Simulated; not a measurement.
Consider BN.

```xyz
4
Lattice="0.0000 -1.8130 -1.8130 0.0000 1.8130 -1.8130 3.6260 0.0000 0.0000" Properties=species:S:1:pos:R:3 pbc="T T T"
B     0.8765    0.9065   -0.9065
B     2.7495   -0.9065   -0.9065
N     0.0000    0.0000   -1.8130
N     1.8130    0.0000    0.0000
```

Space group P-4m2; a cell that goes back to a database of computed crystals (as listed there, or changed since), not necessarily the ambient phase; not relaxed (largest force 1.6 eV/Å); computed pressure about −5 GPa in this cell.

Computed with DFT r2SCAN, scalar-relativistic, plane waves, PAW.

**Predict the valence pseudo-density and electron localisation function between the atoms.**

B–N (1.55 Å): the density is about 1.5 e/Å³ at the midpoint; the ELF peaks at about 0.95 between the atoms; a shared but strongly polarised pair.

**Does the calculation give a band gap?**

It is gapped, with a Kohn–Sham gap of 4.4 eV on the k-point mesh, an upper bound to the gap of this method.

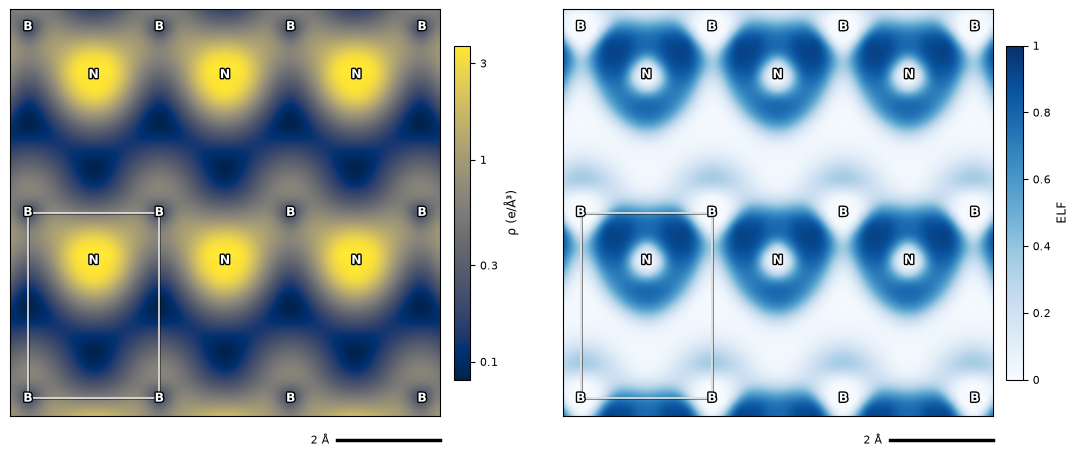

Computed valence pseudo-density and electron localisation function on the (010) plane of the conventional cell, in this order. 

Timing: the r2SCAN single point behind this (4 atoms in its input) needed 7.5 s of wall time on 2 threads of Intel Xeon at 2.5 GHz (Skylake/Cascade Lake), with a peak memory of 0.4 GiB. Command: `dft run input.yaml --threads 2 --pin off --max-ram 5120MiB --backend cpu --events-out ev --progress --plain --runs-dir out`. The host was shared, and the program was a development build.
